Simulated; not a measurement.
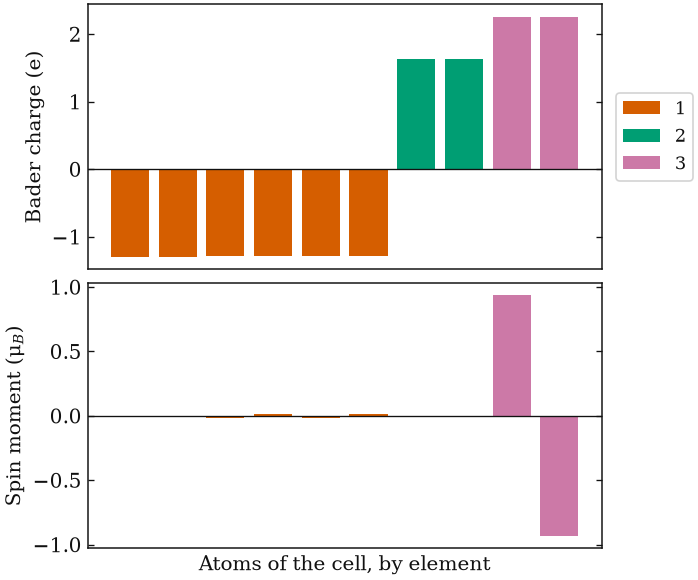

Bader charges of the atoms (positive: electrons lost), with their spin moments below.

Calculation on SrVO₃, space group Pm-3m, 10 atoms in the cell, a database entry, rescaled.

Level of theory: DFT with r2SCAN, PAW plane waves, U = 3.47 eV, J = 0.66 eV on V d, spin-polarised, 3×6×6 k mesh, 500 eV cutoff, Fermi-Dirac smearing of 0.1 eV.

Question: Which number is which element?

Answer: 1 is O; 2 is Sr; 3 is V. The Bader charges are V +2.26 e, Sr +1.63 e and O −1.30 e.

Run time: the run behind this (10 atoms in its input) took 4 min on 2 threads of Arm Neoverse V1, with a peak memory of 1.1 GiB. The host was shared, and the program was a development build.
